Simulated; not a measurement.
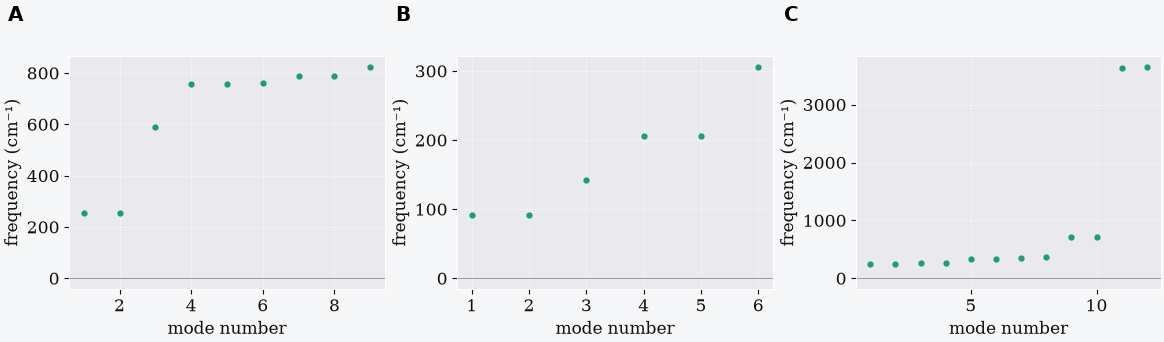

Each panel shows the zone-centre optical phonon frequencies (the three acoustic modes are left out) for one of these solids: CaH₂O₂, P-3m1 (No. 164), 10.5 Å³/atom; MgBr₂, P-3m1 (No. 164), 27.8 Å³/atom; SiC, P6_3mc (No. 186), 10.3 Å³/atom.

Computed with an electronic-structure code: harmonic phonon frequencies at the zone centre with atoms at rest in the given cell, without the long-range term of polar modes, the three translations left out, imaginary frequencies are negative; plane waves with PAW datasets, Γ-centred k mesh. Level: PBEsol, no spin polarisation.

Which panel belongs to which solid?

Answer. A is SiC (modes from 253.3 to 825.5 cm⁻¹); B is MgBr₂ (modes from 91.2 to 306.5 cm⁻¹); C is CaH₂O₂ (modes from 248.0 to 3658.3 cm⁻¹).

Timing: 3 timed runs behind this (PBEsol phonon) took 49 s to 9.6 min of wall time each, on 1 to 2 threads of various AMD EPYC and Intel Xeon processors. The hosts were shared, and the program was a development build.
